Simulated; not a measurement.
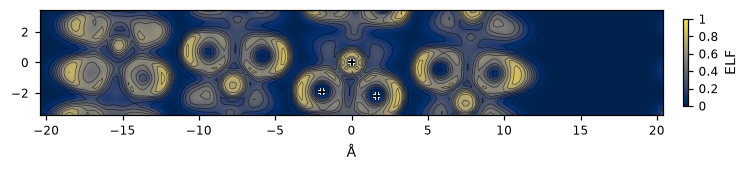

The electron localisation function on a plane through atoms (crosses mark nuclei in the plane).

All numbers below come from an electronic-structure code, Kohn-Sham DFT of a periodic cell, PBE, built-in PAW.

Candidates:
A. SiO2, a = 5.29 Å, b = 9.65 Å, c = 8.94 Å, α = 90.00°, β = 90.00°, γ = 90.00°. Space group Imma; a cell that goes back to a database of computed crystals (as listed there, or changed since), not necessarily the ambient phase.
B. HgSe, a = 4.11 Å, b = 4.11 Å, c = 5.93 Å, α = 90.00°, β = 90.00°, γ = 90.00°. Space group I4/mmm; a cell that goes back to a database of computed crystals (as listed there, or changed since), not necessarily the ambient phase.
C. Te2Mo, a = 3.56 Å, b = 3.56 Å, c = 40.00 Å, α = 90.00°, β = 90.00°, γ = 120.00°. Space group P-3m1; a cell that goes back to a database of computed crystals (as listed there, or changed since), not necessarily the ambient phase.

Which system is this?

Answer. Candidate C: Te2Mo on the (111) plane of the conventional cell, which holds Te and Mo. Te–Mo (2.74 Å): the ELF peaks at about 0.65 in the valence shell of Te, 1.2 Å from its nucleus, and is about 0.55 at the midpoint.

Wall-clock times: PBE single point (2 atoms), 1.7 s on 2 threads; PBE cell relaxation (2 runs, 12 atoms), 56 to 90 s each on 4 threads. They ran on Arm Neoverse V2. The times give a sense of scale, and aren't a controlled comparison. The hosts were shared, and the program was a development build.
